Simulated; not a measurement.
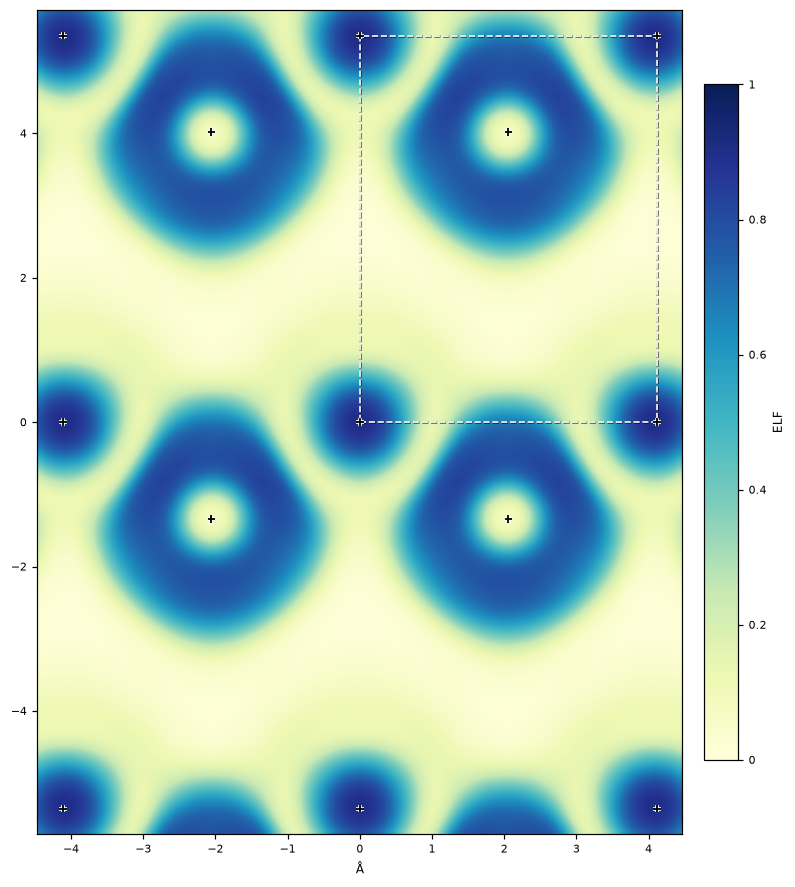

The ELF on a plane through atoms (crosses mark nuclei in the plane).

The calculation used DFT r2SCAN, scalar-relativistic, plane waves, PAW.

Candidates:
A. MnSe, a = 4.12 Å, b = 4.12 Å, c = 5.35 Å, α = 90.00°, β = 90.00°, γ = 90.00°. Space group I-4m2; changed on purpose from its base cell (strain +0.000 along x and y, -0.080 along z, atoms carried along); computed pressure about 10 GPa in this cell; spin-polarised.
B. CaGaSiH, a = 4.09 Å, b = 4.09 Å, c = 4.76 Å, α = 90.00°, β = 90.00°, γ = 120.00°. Space group P3m1; changed on purpose from its base cell (all Si atoms moved -0.200 Å, as atom 3 along Cartesian [0 0 1]); not relaxed (largest force 1.1 eV/Å).

### Which candidate gave the map?

Candidate A: MnSe on the (100) plane of the conventional cell, which holds Mn and Se. Mn–Se (2.45 Å): the ELF is about 0.55 at the midpoint.

Of two timed runs behind this (r2SCAN single point; inputs of 2 to 4 atoms), the shorter needed 52 s of wall time and the longer 90 s, on one thread of Arm Neoverse V1. The hosts were shared with other jobs. The program was a development build.
